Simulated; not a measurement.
The structure in question:

```xyz
8
Lattice="5.4309 0.0000 0.0000 0.0000 5.4309 0.0000 0.0000 0.0000 5.4309" Properties=species:S:1:pos:R:3 pbc="T T T"
Si    4.0732    1.3577    4.0732
Si    0.0000    0.0000    0.0000
Si    4.0732    4.0732    1.3577
Si    0.0000    2.7155    2.7155
Si    1.3577    1.3577    1.3577
Si    2.7155    0.0000    2.7155
Si    1.3577    4.0732    4.0732
Si    2.7155    2.7155    0.0000
```

Question: What crystal do these data define?

Answer: The element is silicon. It is face-centred cubic, space group Fd-3m (No. 227). This arrangement goes by the name diamond. The cell holds eight atoms. Si bonds to four Si in a tetrahedral arrangement at 2.35 Å. The bonds build a three-dimensional framework.

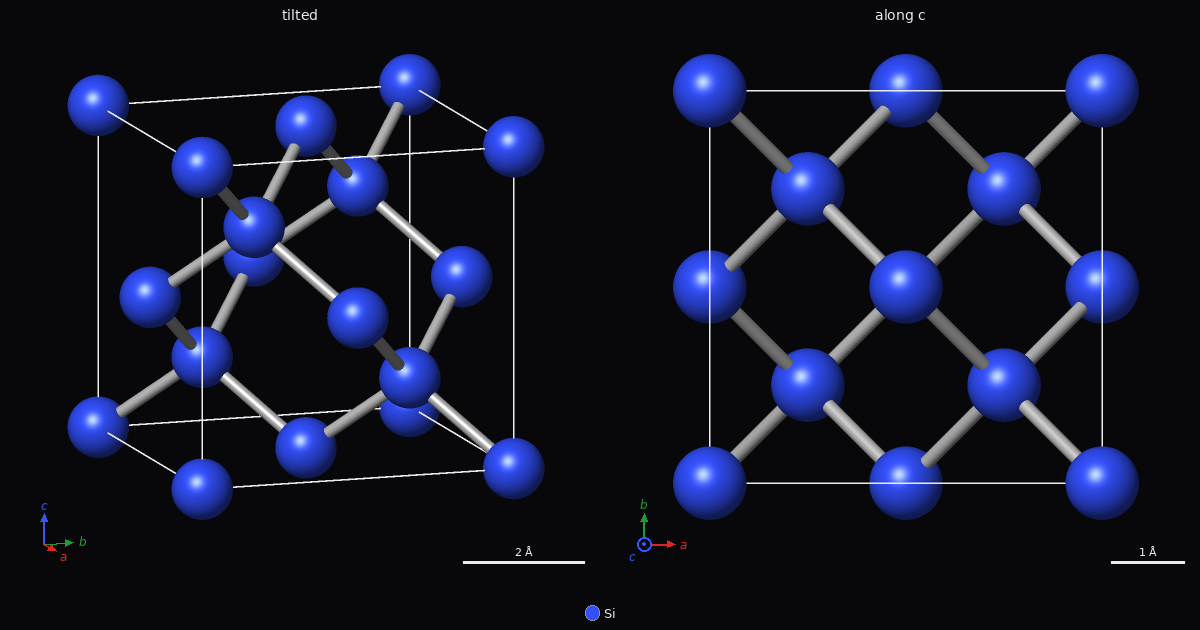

Drawn in the ball-and-stick manner and seen slightly off an axis and along the c axis. The edges of the conventional unit cell are marked.

The structure comes from a structure based on an entry of the Crystallography Open Database. Earlier steps of the study may have refined or changed the cell and positions. It went into a calculation with the program.

Timing: a run of the PBE single point behind this (2 atoms in its input) needed 0.32 s (wall time) on 4 threads of Intel Xeon Platinum 8488C (Sapphire Rapids). The command was `dft run input.yaml --threads 4 --pin off --max-ram 5120MiB --backend cpu --events-out ev --progress --plain --runs-dir out`. The host was shared with other jobs. The program was a development build.
